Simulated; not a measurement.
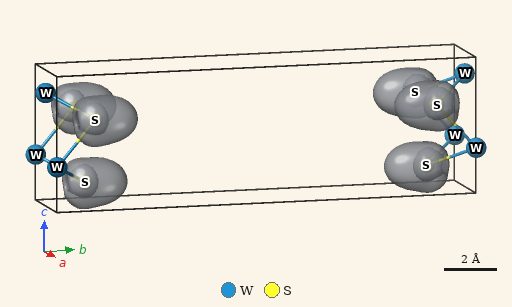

*WS₂. Isosurface of the ELF at 0.75 (grey), seen slightly off an axis. Only the valence region is drawn (cores and ρ < 0.01 e/Å³ removed). Sticks mark near contacts.*

Space group Pmn2₁; a point of a scan over the structure, not its minimum; a cell that goes back to a database of computed crystals (as listed there, or changed since), not necessarily the ambient phase; PAW files of the earlier set (soft_1).

Level of theory: DFT LDA+D3(BJ), scalar-relativistic, plane waves, PAW.

The calculation's input:

```
crystal:
  lattice:
    - [3.098772652, 0.0, 0.0]
    - [0.0, 5.3672316744, 0.0]
    - [0.0, 0.0, 16.942628177]
  atoms:
    - { symbol: W, position: [0.0, 0.3333333333, -0.0010506044] }
    - { symbol: W, position: [0.5, 0.8333333333, 0.0010506044] }
    - { symbol: S, position: [0.5, 0.1643120685, 0.9071333359] }
    - { symbol: S, position: [0.0, 0.6690212649, 0.9080106735] }
    - { symbol: S, position: [0.5, 0.1690212649, 0.0919893265] }
    - { symbol: S, position: [0.0, 0.6643120685, 0.0928666641] }
basis:
  ecutwfc: 420
kpoints:
  mp_grid: { grid: [10, 6, 2] }
hamiltonian:
  xc: lda
  pseudopotentials: { kind: paw, paw: { folder: soft_1 } }
  dispersion: d3bj
scf:
  occupations: { method: gaussian, width: 0.05 }
output:
  forces: true
  stress: true
  eigenvalues: true
  write_density: true
  write_potential: true
  elf: true
  volumetric_format: npy
```

Run with:

```sh
dft run input.yaml --threads 2 --pin off --max-ram 4096MiB --backend cpu --events-out ev --progress --plain --runs-dir out
```

Below, planes, directions and counts refer to the conventional cell (a = 3.10 Å, b = 16.94 Å, c = 5.37 Å, α = 90.00°, β = 90.00°, γ = 90.00°).

Q: Identify the bonds, lone pairs and shells in this picture.

A: The surface consists of four regions wrapped around S (the valence shell of each), counted in one cell of 6 atoms. Any copies at cell faces, edges or corners count once.

Values along some short contacts:
W–S (2.37 Å): the ELF peaks at about 0.85 in the valence shell of S, 0.8 Å from its nucleus, and is about 0.45 at the midpoint.

Q: Does the calculation give a band gap?

A: It is gapped, with a Kohn–Sham gap of 2.0 eV on the k-point mesh, an upper bound to the gap of this method.

Run time: the LDA+D3(BJ) single point behind this (6 atoms in its input) needed 47 s of wall time on 2 threads of Arm Neoverse N1, with a peak memory of 0.61 GiB. The host was shared with other jobs. The program was a development build.
